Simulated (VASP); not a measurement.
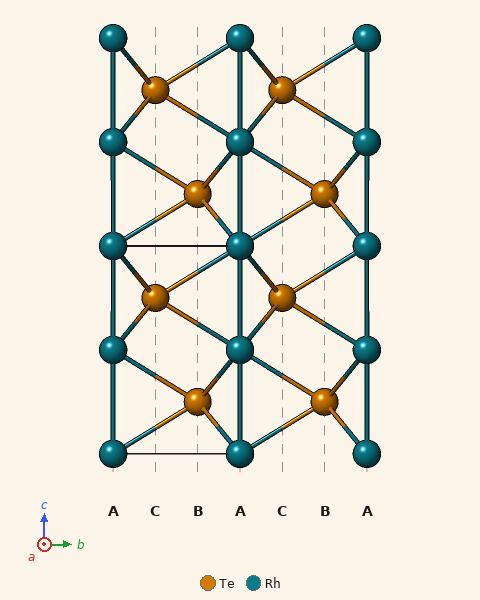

Projection along an edge of the hexagonal mesh, stacking direction c upwards. The dashed lines mark the three columns A (0, 0), B (1/3, 2/3) and C (2/3, 1/3). The sequence starts with the first layer at or above the cell's origin.

System TeRh; source of the atomic positions: an entry of the Crystallography Open Database, as set up for an electronic-structure calculation.

Question: List the layers of one repeat.

Answer: Rh(A) – Te(B) – Rh(A) – Te(C) (four layers in 5.66 Å).

Question: How are the Te layers alone stacked?

Answer: Te layers alone: BC, the hexagonal close-packed type.

Question: Which positions between or in the Te layers do the other atoms fill?

Answer: Rh: two octahedral sites (per hexagonal cell).

The PBE single point behind this (4 atoms in its input) took 60 s (wall time) on one MPI rank of Intel Xeon 6975P-C (Granite Rapids). Command: `mpirun -np 1 vasp_std > vasp.out`. The host was shared, so the time is rough.
